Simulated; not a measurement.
## Band-structure calculation of ZnSe₂

ZnSe₂ (12 atoms in the cell), computed with DFT, r2SCAN+rVV10, plane waves, PAW, no spin polarisation.

The structure derives from a Materials Project entry. The geometry comes from this level: r2scan-rvv10.

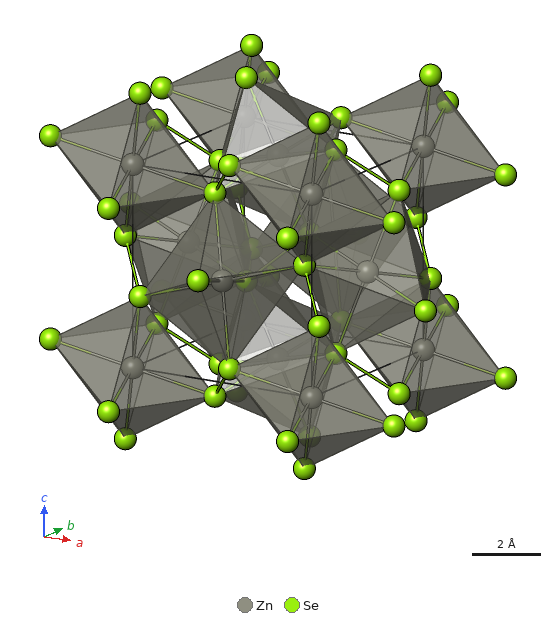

Figure 1. The structure as given in the input (polyhedral view of the cell of the calculation, seen at an oblique angle; polyhedra are completed across the faces of the cell). An atom can appear more than once, as a periodic image.

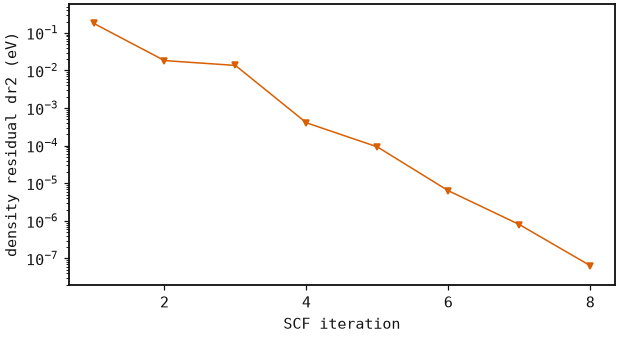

Figure 2. Convergence of the self-consistent field: density residual dr2 against the SCF iteration. The residual falls at every step.

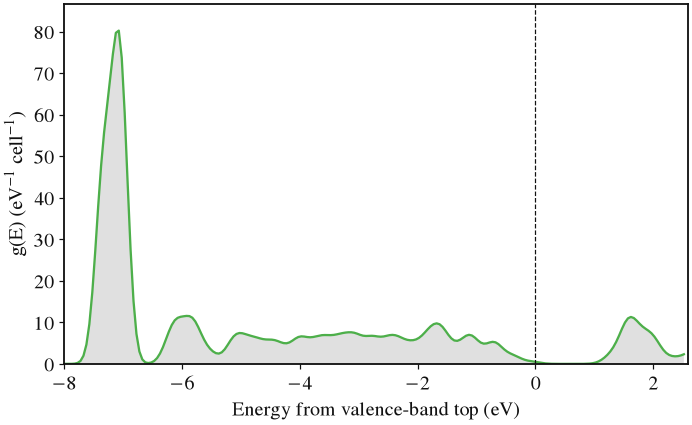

Figure 3. Density of states (the curve is built from the levels of the k mesh with Gaussians 0.3 eV wide, which also blur the band edges), with energies from the valence-band top. There is a gap of 1.16 eV on the k-point mesh. The curves stop near 2.0 eV above the Fermi level, where the computed bands end. Small ripples come from the finite k-point mesh.

These pictures come from the run below.

The input
```yaml
crystal:
  lattice:
    - [6.2732567795, 0.0, 0.0]
    - [0.0, 6.2732567795, 0.0]
    - [0.0, 0.0, 6.2732567795]
  atoms:
    - { symbol: Zn, position: [0.5, 0.5, 0.0] }
    - { symbol: Zn, position: [0.5, 0.0, 0.5] }
    - { symbol: Zn, position: [0.0, 0.5, 0.5] }
    - { symbol: Zn, position: [0.0, 0.0, 0.0] }
    - { symbol: Se, position: [0.1088147461, 0.8911852539, 0.3911852539] }
    - { symbol: Se, position: [0.8911852539, 0.3911852539, 0.1088147461] }
    - { symbol: Se, position: [0.3911852539, 0.1088147461, 0.8911852539] }
    - { symbol: Se, position: [0.6088147461, 0.6088147461, 0.6088147461] }
    - { symbol: Se, position: [0.8911852539, 0.1088147461, 0.6088147461] }
    - { symbol: Se, position: [0.1088147461, 0.6088147461, 0.8911852539] }
    - { symbol: Se, position: [0.6088147461, 0.8911852539, 0.1088147461] }
    - { symbol: Se, position: [0.3911852539, 0.3911852539, 0.3911852539] }
kpoints:
  mp_grid: { grid: [6, 6, 6] }
  band_path:
    path:
      - [0.0, 0.0, 0.0]
      - [0.0, 0.5, 0.0]
      - [0.5, 0.5, 0.0]
      - [0.5, 0.5, 0.5]
      - [0.5, 0.0, 0.0]
    npoints: 1
hamiltonian:
  xc: r2scan
  dispersion: rvv10
scf:
  occupations: { method: fermi_dirac, width: 0.03 }
  n_extra_bands: 7
output:
  forces: true
  stress: true
  eigenvalues: true
```

Launched with:
```bash
dft run input.yaml --threads 4 --pin off --max-ram 4608MiB --backend cpu --events-out ev --progress --plain --runs-dir out
```

The program's output
```
scf.n_extra_bands = 7 over 88 filled bands (N_el = 176.0): the run solves 95 bands
Engine: dft, aarch64-unknown-linux-gnu
Pseudopotentials: kind: paw
Pseudopotential: Zn, paw, valence charge 12, recommended cutoff 500 eV (meta_gga), Zn.paw
Pseudopotential: Se, paw, valence charge 16, recommended cutoff 500 eV (meta_gga), Se.paw
Functional definition: r2SCAN+rVV10
  parameter k0 = 0.174
  parameter k1 = 0.065
  parameter a1 = 4.9479
  exchange = r2scan_x(k0 = k0, k1 = k1, a1 = a1)
  correlation = r2scan_c + rvv10(11.95, 0.0093)
Crystal: 12 atoms, lattice volume = 246.876 Å³
Basis set: ecut = 500 eV, 6235 PW (Γ), exchange–correlation on 216×216×216 points (64 copies of the dense FFT grid, shifted against one another)
Bands: 95, of which v1, the nominal top of the filled ones, is band 88 counted from 1 (87 counted from 0)
Symmetry: 24 space group operations
Space group: Pa-3 (ITA 205), of the structure as read, at distance tolerance 6.3e-5 Å
k-points: 24 of 216
Non-local potential: Zn, projectors of the file, l = 0: 2, l = 1: 2, l = 2: 3, l = 3: 1
Non-local potential: Se, projectors of the file, l = 0: 2, l = 1: 2, l = 2: 3, l = 3: 1
PAW form: soft (Blöchl's): semilocal exchange-correlation on the pseudo side does not see the compensation charge
rVV10 density: all electrons in the spheres
PAW frozen core: Zn, regenerated for the run's functional (the file was generated under x = pbe(κ = 0.804, μ = 0.2195149727645171), c = pbe(β = 0.06672455060314922))
PAW frozen core: Se, regenerated for the run's functional (the file was generated under x = pbe(κ = 0.804, μ = 0.2195149727645171), c = pbe(β = 0.06672455060314922))
PAW one-centre angular grid: Zn, 590 points (default); XC on 261 of its mesh's 2673 points in the sphere
PAW one-centre angular grid: Se, 590 points (default); XC on 160 Gauss nodes
Initial density: superposition of atomic densities (neutral atoms: chi_scale 0, normalization atom), corrected by the library's trained network
Initial wavefunctions: pseudopotential atomic-orbital guess
Functional: x = r2scan, c = r2scan + rvv10(b = 11.95, C = 0.0093); τ floored in thin density (d = 2e-4 eV/Å³)
SCF iter   1: F=—  HF=-57118.115595 eV  |F-HF|=—  |Δ(HF+E_count)|=         —  Δρ=1.27e-2  dr2=1.80e-1  dr2_τ=2.76e-2  ethr=1.77e-3  ⟨swp⟩=6.0  Hψ=9087  notcnv=0  defer=1
preconditioner: auto → Resta (q_TF=auto, 2.579 Å⁻¹)  ε∞=7.2  [insulator: Δε(μ)=1.154 eV  Ē_g=9.268 eV  σ=0.030 eV  W_gap=1.00  n_scr=80 (ndim 8)  ℏωp=23.2 eV  f_vac=0.007  D(μ)=0.00/eV (n_scr^D=0)  ε∞_Penn≈7.2]
SCF iter   2: F=—  HF=-57118.152945 eV  |F-HF|=—  |Δ(HF+E_count)|=   3.73e-2  Δρ=3.17e-3  dr2=1.83e-2  dr2_τ=9.11e-4  ethr=1.02e-4  ⟨swp⟩=2.0  Hψ=3900  notcnv=0  defer=64
SCF iter   3: F=—  HF=-57118.152120 eV  |F-HF|=—  |Δ(HF+E_count)|=   8.25e-4  Δρ=3.24e-3  dr2=1.36e-2  dr2_τ=1.01e-4  ethr=1.04e-5  ⟨swp⟩=2.0  Hψ=3277  notcnv=0  defer=64
SCF iter   4: F=—  HF=-57118.152251 eV  |F-HF|=—  |Δ(HF+E_count)|=   1.31e-4  Δρ=4.32e-4  dr2=4.06e-4  dr2_τ=9.55e-6  ethr=7.75e-6  ⟨swp⟩=2.0  Hψ=3024  notcnv=0  defer=64
SCF iter   5: F=—  HF=-57118.152516 eV  |F-HF|=—  |Δ(HF+E_count)|=   2.65e-4  Δρ=1.80e-4  dr2=9.28e-5  dr2_τ=1.32e-6  ethr=2.31e-7  ⟨swp⟩=2.0  Hψ=3356  notcnv=0  defer=64
SCF iter   6: F=—  HF=-57118.152499 eV  |F-HF|=—  |Δ(HF+E_count)|=   1.70e-5  Δρ=5.45e-5  dr2=6.34e-6  dr2_τ=1.10e-7  ethr=5.27e-8  ⟨swp⟩=2.0  Hψ=4328  notcnv=0  defer=64
SCF iter   7: F=—  HF=-57118.152503 eV  |F-HF|=—  |Δ(HF+E_count)|=   3.93e-6  Δρ=1.61e-5  dr2=8.01e-7  dr2_τ=3.76e-8  ethr=3.60e-9  ⟨swp⟩=2.0  Hψ=4328  notcnv=0  defer=64
SCF iter   8: F=-57118.152503 eV  HF=-57118.152503 eV  |F-HF|=1.30e-8  |Δ(HF+E_count)|=   3.12e-7  Δρ=4.44e-6  dr2=6.45e-8  dr2_τ=7.94e-10  ethr=5.68e-11  ⟨swp⟩=6.4  Hψ=10871  notcnv=0
SCF 1 converged in 8 iterations: F = -57118.152503 eV  dr2 = 6.45e-8
  greatest PAW one-centre occupation: 1.000 electrons in one spin orbital (limit 2), on the Se atom at site 9 (counted from 0), in its partial waves of l = 2
NSCF: frozen V_eff on 5 k-points
SCF converged after 8 iterations
Free energy (F): -57118.152503 eV
Harris-Foulkes:  -57118.152503 eV  (|F-HF|=1.30e-8)
Internal energy: -57118.152503 eV  (E = F + TS)
E sigma→0 (E₀):  -57118.152503 eV
Fermi energy:    9.954683 eV
--- Per-component energies (eV) ---
  E_band       = -2908.591972
  E_kinetic    = 1470.855114
  E_local      = -24947.797940  (includes V_loc(G=0)·N_el)
  E_nonlocal   = -2277.278878
  E_hartree    = 11926.797918
  E_xc         = -1264.645631
  E_vxc        = -1051.276210  (∫ρ·V_xc dr)
  E_paw        = -22812.914238  (= ΣΔE_a)
  E_vpaw       = -8.658603  (= ΣTr[D̂ρ^β])
  E_aug_tail   = -0.001616  (compensation charges beyond the density's cutoff)
  E_vtau       = 51.942683  (kinetic-family band-sum trace: ∫τ·v_τ [+ j·A + Jᵃ·Aᵃ] dr)
  E_ewald      = -19198.318594
  E_core_change = -14.848637  (= ΣΔE_core)
  E_smearing   = -0.000000  (= −TS)
  E_closure    = -0.000000  (closes the sum)
  Σ components = -57118.152503   (vs F -57118.152503, Δ=0.00e0)
--- Forces (eV/Å), atoms counted from 1 ---
  atom   1  Zn     0.00000000    -0.00000000     0.00000000
  atom   2  Zn     0.00000000    -0.00000000     0.00000000
  atom   3  Zn     0.00000000    -0.00000000     0.00000000
  atom   4  Zn     0.00000000    -0.00000000    -0.00000000
  atom   5  Se     0.00194814    -0.00194814    -0.00194814
  atom   6  Se    -0.00194814    -0.00194814     0.00194814
  atom   7  Se    -0.00194814     0.00194814    -0.00194814
  atom   8  Se     0.00194814     0.00194814     0.00194814
  atom   9  Se    -0.00194814     0.00194814     0.00194814
  atom  10  Se     0.00194814     0.00194814    -0.00194814
  atom  11  Se     0.00194814    -0.00194814     0.00194814
  atom  12  Se    -0.00194814    -0.00194814    -0.00194814
  max |Σ_I F_I| component: 1.52e-18 eV/Å
--- Stress (GPa, compression-positive) ---
       -0.005663       0.000000       0.000000
        0.000000      -0.005663       0.000000
        0.000000       0.000000      -0.005663
  P = ⅓ Tr σ = -0.0057 GPa (-0.057 kbar)
--- Band table (eV; the first three rows and the last of 24) ---
  k-point 0: bands = ["-39.7023", "-39.7023", "-39.7023", "-39.7019", "-39.6135", "-39.6129", "-39.6129", "-39.6129", "-39.6014", "-39.6014", "-39.6014", "-39.6010", "-39.6010", "-39.6007", "-39.6007", "-39.6007", "-39.5735", "-39.5735", "-39.5735", "-39.5735", "-39.5735", "-39.5733", "-39.5733", "-39.5733", "-39.4026", "-39.4026", "-39.4026", "-39.4023", "-39.4023", "-39.4023", "-39.4019", "-39.4019", "-39.3998", "-39.3998", "-39.3998", "-39.3995", "-39.3995", "-39.3993", "-39.3993", "-39.3993", "-6.7205", "-5.5809", "-5.5809", "-5.5809", "-3.1885", "-3.1885", "-3.1885", "-2.5722", "1.9476", "1.9476", "1.9476", "2.0589", "2.0589", "2.0589", "2.0601", "2.0601", "2.3000", "2.3000", "2.3000", "2.3508", "2.3508", "2.3592", "2.3592", "2.3592", "2.3613", "2.4012", "2.4012", "2.4012", "4.0010", "4.0010", "4.0010", "4.0793", "4.0793", "4.0793", "4.2995", "4.8090", "4.8090", "4.9813", "4.9813", "4.9813", "6.4389", "6.4389", "6.4389", "8.6138", "8.6138", "8.6138", "9.3805", "9.3805", "10.6317", "11.3888", "11.9080", "11.9080", "11.9080", "14.4259", "14.4259"]
  k-point 1: bands = ["-39.7023", "-39.7023", "-39.7023", "-39.7019", "-39.6135", "-39.6130", "-39.6129", "-39.6129", "-39.6014", "-39.6014", "-39.6014", "-39.6010", "-39.6010", "-39.6008", "-39.6008", "-39.6008", "-39.5735", "-39.5735", "-39.5735", "-39.5735", "-39.5734", "-39.5733", "-39.5733", "-39.5733", "-39.4026", "-39.4026", "-39.4025", "-39.4023", "-39.4023", "-39.4022", "-39.4019", "-39.4019", "-39.3998", "-39.3998", "-39.3998", "-39.3995", "-39.3995", "-39.3993", "-39.3993", "-39.3993", "-6.6583", "-5.6771", "-5.5720", "-5.5715", "-3.1805", "-3.1784", "-3.1671", "-2.6382", "1.9605", "1.9785", "1.9891", "2.0595", "2.0661", "2.0679", "2.0704", "2.0800", "2.2899", "2.2940", "2.2972", "2.3399", "2.3470", "2.3496", "2.3502", "2.3551", "2.3564", "2.3647", "2.3912", "2.3917", "3.4657", "3.6693", "3.7223", "3.8943", "4.3919", "4.4241", "4.4519", "4.7041", "4.9509", "5.1424", "5.3397", "5.6444", "6.2209", "6.5258", "6.6253", "8.4758", "8.6035", "8.7664", "8.8471", "9.3676", "10.7966", "10.9427", "11.6954", "11.7687", "12.2759", "13.8048", "13.9993"]
  k-point 2: bands = ["-39.7023", "-39.7023", "-39.7022", "-39.7020", "-39.6134", "-39.6131", "-39.6129", "-39.6129", "-39.6013", "-39.6013", "-39.6013", "-39.6011", "-39.6009", "-39.6009", "-39.6009", "-39.6008", "-39.5735", "-39.5735", "-39.5734", "-39.5734", "-39.5734", "-39.5733", "-39.5733", "-39.5733", "-39.4025", "-39.4025", "-39.4024", "-39.4023", "-39.4023", "-39.4022", "-39.4021", "-39.4020", "-39.3997", "-39.3997", "-39.3997", "-39.3996", "-39.3994", "-39.3994", "-39.3994", "-39.3993", "-6.4804", "-5.9203", "-5.5536", "-5.5527", "-3.1634", "-3.1599", "-3.0968", "-2.7967", "1.9880", "2.0044", "2.0273", "2.0550", "2.0874", "2.0956", "2.1305", "2.1591", "2.2443", "2.2610", "2.2880", "2.3043", "2.3095", "2.3225", "2.3239", "2.3328", "2.3570", "2.3589", "2.3707", "2.3731", "3.1693", "3.3526", "3.4556", "3.6052", "4.2180", "4.5816", "4.7274", "5.0841", "5.4288", "5.5661", "5.6706", "6.1560", "6.5347", "6.7395", "6.9216", "7.7230", "8.1973", "8.3406", "9.0324", "9.3132", "10.7799", "10.9688", "11.2830", "11.4232", "12.5603", "13.0254", "13.3663"]
  k-point 23: bands = ["-39.7022", "-39.7022", "-39.7022", "-39.7022", "-39.6131", "-39.6131", "-39.6131", "-39.6131", "-39.6014", "-39.6014", "-39.6014", "-39.6014", "-39.6007", "-39.6007", "-39.6007", "-39.6007", "-39.5735", "-39.5735", "-39.5735", "-39.5735", "-39.5733", "-39.5733", "-39.5733", "-39.5733", "-39.4024", "-39.4024", "-39.4024", "-39.4024", "-39.4022", "-39.4022", "-39.4022", "-39.4022", "-39.3998", "-39.3998", "-39.3998", "-39.3998", "-39.3993", "-39.3993", "-39.3993", "-39.3993", "-5.8042", "-5.8042", "-5.8042", "-5.8042", "-3.3137", "-3.3137", "-3.3137", "-3.3137", "1.9236", "1.9236", "1.9236", "1.9236", "1.9961", "1.9961", "1.9961", "1.9961", "2.3195", "2.3195", "2.3195", "2.3195", "2.3464", "2.3464", "2.3464", "2.3464", "2.3842", "2.3842", "2.3842", "2.3842", "4.1741", "4.1741", "4.1741", "4.1741", "4.3771", "4.3771", "4.3771", "4.3771", "6.9204", "6.9204", "6.9204", "6.9204", "7.0647", "7.0647", "7.0647", "7.0647", "7.3587", "7.3587", "7.3587", "7.3587", "10.9906", "10.9906", "10.9906", "10.9906", "12.5409", "12.5409", "12.5409"]
```

Summary

| quantity | value |
| --- | --- |
| outcome | converged |
| space group (tolerance 0.01 Å) | Pa-3 (205) |
| electrons treated | 176 |
| free energy | −57118.1525 eV |
| Fermi energy | 9.955 eV |
| gap on the k-point mesh | 1.16 eV |
| pressure | −0.01 GPa |
| largest force (length of the vector) | 0.003 eV/Å |
| hardware | 4 threads of Arm Neoverse V1, 112 GiB of memory available, shared host |
| wall time | 35 s (CPU time 2.2 min) |
| peak memory | 1.9 GiB |
